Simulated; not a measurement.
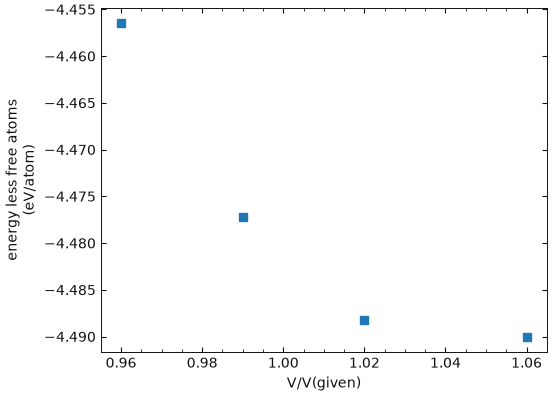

The figure shows the energy less free atoms against V/V(given).

Method: periodic Kohn-Sham DFT of a crystal at fixed atoms, scaled to the stated factor times the given cell; pressure positive in compression, energy less spherical unpolarised free atoms. Level: PBE.

**For which of these solids was it computed?**
A. Ge, P6_3/mmc (No. 194), 22.8 Å³/atom
B. Mg₂Si, Fm-3m (No. 225), 21.7 Å³/atom
C. Be, Im-3m (No. 229), 7.9 Å³/atom

A, Ge: energy less free atoms from −4.4900 eV/atom to −4.4565 eV/atom. The others give: Mg₂Si, energy less free atoms from −2.9614 eV/atom to −2.9441 eV/atom; Be, energy less free atoms from −3.6301 eV/atom to −3.6175 eV/atom, V0 7.814 Å³/atom, B0 124 GPa.

For Ge, limits of the calculation: the atomic fractions, and in a volume scan the shape, are frozen while scaling, which makes layered, chain and framework solids too stiff.

For Mg₂Si, limits of the calculation: small gap, it may come from the mesh.

Timing: 20 timed runs behind this took 3.9 to 61 s of wall time each (median 4.7 s), on one thread of various Intel Xeon processors. The hosts were shared, so the times are rough. The program was a development build.
